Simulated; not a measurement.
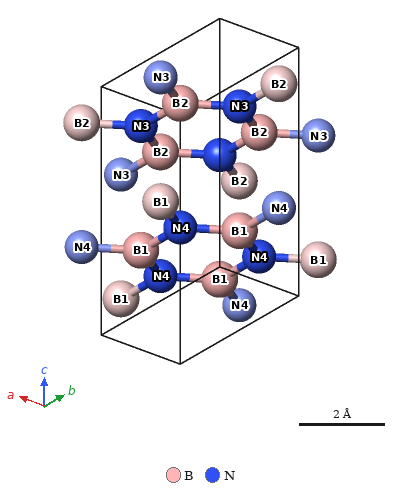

Fig. 1: The structure as given in the input (ball-and-stick view of the cell 2 times as large as that of the calculation, set on its symmetry axes, seen at an oblique angle; neighbours outside the cell are drawn fainter; atoms are numbered from 1 in the order of the input). An atom can appear more than once, as a periodic image. Near neighbours in the periodic cell (some may lie outside the picture): B has 3 N at 1.42 to 1.50 Å; N has 3 B at 1.42 to 1.50 Å.

# Two runs on BN

System: BN (4 atoms in the cell).
Method of run 1: DFT r2SCAN, scalar-relativistic, plane waves, PAW, no spin polarisation.

The structure derives from an entry of the Crystallography Open Database. Text and figures count atoms from 1; the logs count them from 0 in places.

### Input, run 1
```yaml
crystal:
  lattice:
    - [2.4038320361, 0.0, 0.0]
    - [-1.2019160181, 2.2552612439, 0.0]
    - [0.0, 0.0, 6.6612]
  atoms:
    - { symbol: B, position: [0.3333333333, 0.6666666667, 0.25] }
    - { symbol: B, position: [0.6666666667, 0.3333333333, 0.75] }
    - { symbol: "N", position: [0.3333333333, 0.6666666667, 0.75] }
    - { symbol: "N", position: [0.6666666667, 0.3333333333, 0.25] }
basis:
  ecutwfc: 500
kpoints:
  mp_grid: { grid: [12, 12, 4] }
hamiltonian:
  xc: r2scan
scf:
  occupations: { method: gaussian, width: 0.05 }
output:
  forces: true
  stress: true
  eigenvalues: true
```

Launched with:
```bash
dft run input.yaml --threads 1 --pin off --max-ram 2560MiB --backend cpu --events-out ev --progress --plain --runs-dir out
```

Hardware: 1 thread of AMD EPYC (Zen 3), 32 GiB of memory available, shared host.

### Output, shortened to warnings, some set-up lines, iterations and results (run 1)
```
Basis set: ecut = 500 eV, 917 PW (Γ), exchange–correlation on 72×80×200 points (64 copies of the dense FFT grid, shifted against one another)
Symmetry: 8 space group operations
k-points: 129 of 576
Initial density: superposition of atomic densities (neutral atoms: chi_scale 0, normalization atom), corrected by the library's trained network
[...]
SCF iter   1: F=—  HF=-1087.837814 eV  |F-HF|=—  |Δ(HF+E_count)|=         —  Δρ=8.89e-3  dr2=2.12e-2  dr2_τ=7.02e-1  ethr=1.77e-3  ⟨swp⟩=6.6  Hψ=9826  notcnv=0
SCF iter   2: F=—  HF=-1087.967125 eV  |F-HF|=—  |Δ(HF+E_count)|=   1.29e-1  Δρ=5.16e-3  dr2=4.28e-3  dr2_τ=3.30e-4  ethr=1.33e-4  ⟨swp⟩=2.5  Hψ=4233  notcnv=0
SCF iter   3: F=—  HF=-1087.966778 eV  |F-HF|=—  |Δ(HF+E_count)|=   3.47e-4  Δρ=9.63e-4  dr2=2.35e-4  dr2_τ=1.09e-4  ethr=2.67e-5  ⟨swp⟩=2.9  Hψ=2802  notcnv=0
SCF iter   4: F=—  HF=-1087.966761 eV  |F-HF|=—  |Δ(HF+E_count)|=   1.63e-5  Δρ=2.90e-4  dr2=2.08e-5  dr2_τ=1.84e-6  ethr=1.47e-6  ⟨swp⟩=2.1  Hψ=2447  notcnv=0
SCF iter   5: F=—  HF=-1087.966755 eV  |F-HF|=—  |Δ(HF+E_count)|=   6.19e-6  Δρ=1.04e-4  dr2=2.33e-6  dr2_τ=2.23e-7  ethr=1.30e-7  ⟨swp⟩=2.0  Hψ=2501  notcnv=0
SCF iter   6: F=—  HF=-1087.966756 eV  |F-HF|=—  |Δ(HF+E_count)|=   6.63e-7  Δρ=3.92e-5  dr2=3.75e-7  dr2_τ=8.35e-9  ethr=1.45e-8  ⟨swp⟩=2.1  Hψ=2412  notcnv=0
SCF iter   7: F=-1087.966756 eV  HF=-1087.966756 eV  |F-HF|=7.45e-10  |Δ(HF+E_count)|=   4.09e-8  Δρ=6.44e-6  dr2=9.32e-9  dr2_τ=2.25e-10  ethr=6.25e-10  ⟨swp⟩=5.7  Hψ=7311  …
SCF 1 converged in 7 iterations: F = -1087.966756 eV  dr2 = 9.32e-9
SCF converged after 7 iterations
Free energy (F): -1087.966756 eV
Harris-Foulkes:  -1087.966756 eV  (|F-HF|=7.45e-10)
Internal energy: -1087.966756 eV  (E = F + TS)
E sigma→0 (E₀):  -1087.966756 eV
Fermi energy:    6.739871 eV
--- Per-component energies (eV) ---
  E_band       = -47.861312
  E_kinetic    = 367.631912
  E_local      = -696.603303  (includes V_loc(G=0)·N_el)
  E_nonlocal   = 114.246608
  E_hartree    = 225.989037
  E_xc         = -182.051741
  E_vxc        = -252.463079  (∫ρ·V_xc dr)
  E_paw        = -419.714339  (= ΣΔE_a)
  E_vpaw       = -47.093662  (= ΣTr[D̂ρ^β])
  E_aug_tail   = 0.000040  (compensation charges beyond the density's cutoff)
  E_vtau       = 14.443166  (kinetic-family band-sum trace: ∫τ·v_τ [+ j·A + Jᵃ·Aᵃ] dr)
  E_ewald      = -497.368957
  E_core_change = -0.096013  (= ΣΔE_core)
  E_smearing   = -0.000000  (= −TS)
  E_closure    = 0.000000  (closes the sum)
  Σ components = -1087.966756   (vs F -1087.966756, Δ=0.00e0)
--- Forces (eV/Å), atoms counted from 1 ---
  atom   1  B     -0.00000000     0.75878096    -0.00000000
  atom   2  B      0.00000000    -0.75878096     0.00000000
  atom   3  N     -0.00000000     0.77290813    -0.00000000
  atom   4  N      0.00000000    -0.77290813     0.00000000
  max |Σ_I F_I| component: 1.11e-16 eV/Å
--- Stress (GPa, compression-positive) ---
       32.486409       0.000000       0.000000
        0.000000     -29.431369       0.000000
        0.000000       0.000000       0.836272
  P = ⅓ Tr σ = 1.2971 GPa (12.971 kbar)
```

For run 2 the input was changed thus:
```diff
-    - [2.4038320361, 0.0, 0.0]
-    - [-1.2019160181, 2.2552612439, 0.0]
+    - [2.5791114554, 0.0, 0.0]
+    - [-1.2895557277, 2.103464814, 0.0]
```

How does run 2 compare with run 1?

With the same functional and potentials, run 2 lies 30.6 meV per atom lower. The gap on the mesh goes from 4.36 to 4.63 eV. The pressure goes from 1.30 to 0.53 GPa. The largest force goes from 0.773 to 0.841 eV/Å. The number of SCF iterations is the same. The plane waves at Γ go from 917 to 915.

### Output, shortened to warnings, some set-up lines, iterations and results (run 2)
```
Basis set: ecut = 500 eV, 915 PW (Γ), exchange–correlation on 80×72×200 points (64 copies of the dense FFT grid, shifted against one another)
Symmetry: 8 space group operations
k-points: 129 of 576
Initial density: superposition of atomic densities (neutral atoms: chi_scale 0, normalization atom), corrected by the library's trained network
[...]
SCF iter   1: F=—  HF=-1087.959663 eV  |F-HF|=—  |Δ(HF+E_count)|=         —  Δρ=8.77e-3  dr2=2.04e-2  dr2_τ=6.96e-1  ethr=1.77e-3  ⟨swp⟩=6.8  Hψ=9872  notcnv=0
SCF iter   2: F=—  HF=-1088.089303 eV  |F-HF|=—  |Δ(HF+E_count)|=   1.30e-1  Δρ=5.15e-3  dr2=4.22e-3  dr2_τ=3.17e-4  ethr=1.28e-4  ⟨swp⟩=2.4  Hψ=4220  notcnv=0
SCF iter   3: F=—  HF=-1088.088986 eV  |F-HF|=—  |Δ(HF+E_count)|=   3.17e-4  Δρ=9.26e-4  dr2=2.21e-4  dr2_τ=1.07e-4  ethr=2.63e-5  ⟨swp⟩=2.8  Hψ=2801  notcnv=0
SCF iter   4: F=—  HF=-1088.088969 eV  |F-HF|=—  |Δ(HF+E_count)|=   1.68e-5  Δρ=2.86e-4  dr2=2.05e-5  dr2_τ=1.76e-6  ethr=1.38e-6  ⟨swp⟩=2.0  Hψ=2442  notcnv=0
SCF iter   5: F=—  HF=-1088.088964 eV  |F-HF|=—  |Δ(HF+E_count)|=   5.57e-6  Δρ=1.04e-4  dr2=2.34e-6  dr2_τ=2.26e-7  ethr=1.28e-7  ⟨swp⟩=2.0  Hψ=2478  notcnv=0
SCF iter   6: F=—  HF=-1088.088964 eV  |F-HF|=—  |Δ(HF+E_count)|=   6.51e-7  Δρ=4.07e-5  dr2=4.05e-7  dr2_τ=8.81e-9  ethr=1.46e-8  ⟨swp⟩=2.1  Hψ=2418  notcnv=0
SCF iter   7: F=-1088.088964 eV  HF=-1088.088964 eV  |F-HF|=1.04e-9  |Δ(HF+E_count)|=   3.96e-8  Δρ=6.94e-6  dr2=1.09e-8  dr2_τ=2.56e-10  ethr=6.25e-10  ⟨swp⟩=5.7  Hψ=7420  …
SCF 1 converged in 7 iterations: F = -1088.088964 eV  dr2 = 1.09e-8
SCF converged after 7 iterations
Free energy (F): -1088.088964 eV
Harris-Foulkes:  -1088.088964 eV  (|F-HF|=1.04e-9)
Internal energy: -1088.088964 eV  (E = F + TS)
E sigma→0 (E₀):  -1088.088964 eV
Fermi energy:    6.847227 eV
--- Per-component energies (eV) ---
  E_band       = -48.051883
  E_kinetic    = 367.393292
  E_local      = -695.962111  (includes V_loc(G=0)·N_el)
  E_nonlocal   = 114.182272
  E_hartree    = 225.689865
  E_xc         = -182.026719
  E_vxc        = -252.420560  (∫ρ·V_xc dr)
  E_paw        = -419.686206  (= ΣΔE_a)
  E_vpaw       = -47.061469  (= ΣTr[D̂ρ^β])
  E_aug_tail   = 0.000040  (compensation charges beyond the density's cutoff)
  E_vtau       = 14.438086  (kinetic-family band-sum trace: ∫τ·v_τ [+ j·A + Jᵃ·Aᵃ] dr)
  E_ewald      = -497.583383
  E_core_change = -0.096013  (= ΣΔE_core)
  E_smearing   = -0.000000  (= −TS)
  E_closure    = -0.000000  (closes the sum)
  Σ components = -1088.088964   (vs F -1088.088964, Δ=0.00e0)
--- Forces (eV/Å), atoms counted from 1 ---
  atom   1  B     -0.00000000    -0.82925478     0.00000000
  atom   2  B      0.00000000     0.82925478    -0.00000000
  atom   3  N     -0.00000000    -0.84118081     0.00000000
  atom   4  N      0.00000000     0.84118081    -0.00000000
  max |Σ_I F_I| component: 0.00e0 eV/Å
--- Stress (GPa, compression-positive) ---
      -22.853201      -0.000000       0.000000
       -0.000000      23.586391       0.000000
        0.000000       0.000000       0.842931
  P = ⅓ Tr σ = 0.5254 GPa (5.254 kbar)
```

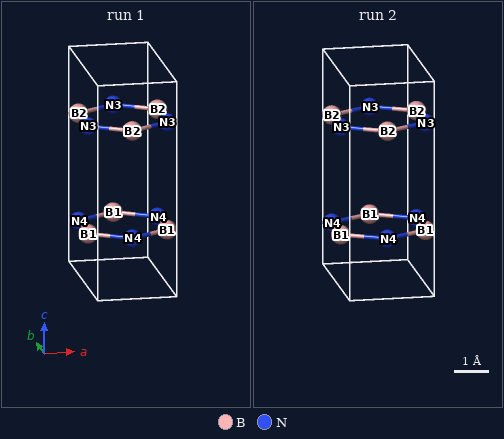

Fig. 2: The two input geometries at one scale (ball-and-stick view of the cell 2 times as large as that of the calculation, set on its symmetry axes, seen slightly off an axis). No atom moves by more than 0.005 Å relative to the cell. Cell: a 2.404 → 2.579 Å (+7.3 %), b 4.511 → 4.207 Å (−6.7 %), c stays at 6.661 Å. Volume +0.1 %. Among the contacts that change: B1–N4 1.504 → 1.402 Å.

### The two runs side by side

```csv
quantity,run 1,run 2
outcome,converged,converged
free energy per atom (eV),−271.9917,−272.0222
gap on the mesh (eV),4.36,4.63
pressure (GPa),1.30,0.53
volume per atom (Å³),9.03,9.03
largest force (eV/Å),0.773,0.841
SCF iterations,7,7
irreducible k-points,129,129
plane waves at Γ,917,915
wall time (shared host),12 s,11 s
```
